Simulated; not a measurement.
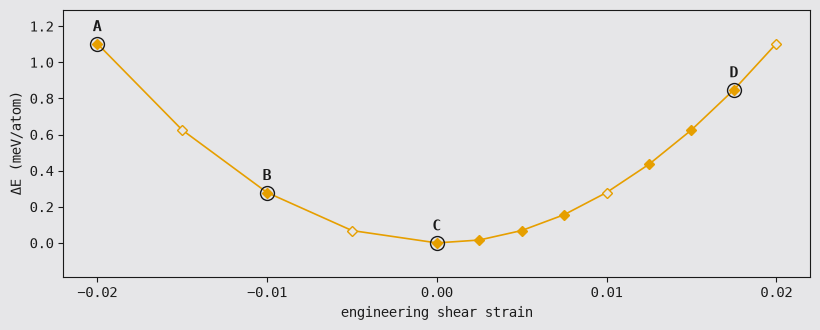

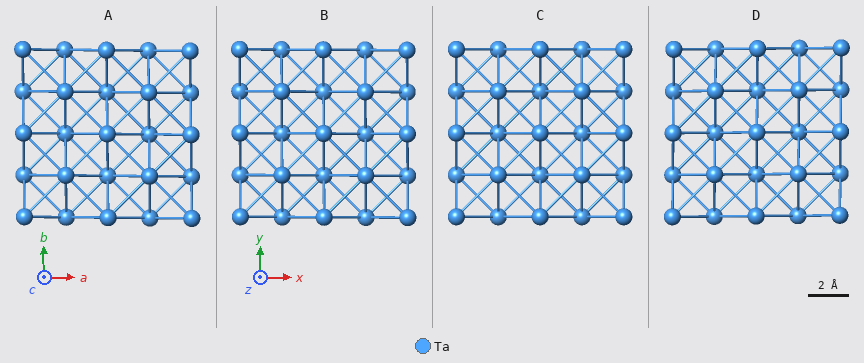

A scan of solid Ta (Fm-3m): the cell is strained in shear in the xy plane, with the atoms kept at their fractional coordinates. x, y and z are the Cartesian axes of the input. The lettered frames are marked on the plot. Hollow markers are points alike by symmetry, not computed again. A ball-and-stick model of the conventional cell (4 times the calculation's cell), repeated 2 × 2 × 2 with one cell outlined, seen along the c axis. Lengths and directions refer to the drawn axes.

Theory: DFT PBEsol, scalar-relativistic, plane waves, PAW. Settings: plane-wave cutoff 420 eV; k-point mesh 20 × 20 × 20; occupations gaussian; smearing width 0.15 eV; no spin polarisation. Energies (free energies at the smearing named) are counted from the cell as listed in its source, which wasn't relaxed.

**What does the scan show?**

Of the computed points the lowest is at the strain 0.00, 0.00 meV/atom. The unrelaxed reference is under a pressure of −5.9 GPa. The distortion takes the space group from Fm-3m to Immm. At the strain −0.02 the cell of the drawing goes γ 90.0° → 91.1°.

Time and hardware: 9 of the runs behind this (PBEsol single point) needed 4.2 to 22 s of wall time each (median 19 s), on one thread of Arm Neoverse V1 or Intel Xeon at 2.7 GHz. Launch command: `dft run input.yaml --threads 1 --pin off --max-ram 2560MiB --backend cpu --events-out ev --progress --plain --runs-dir out`. The hosts were shared with other jobs. The program was a development build.
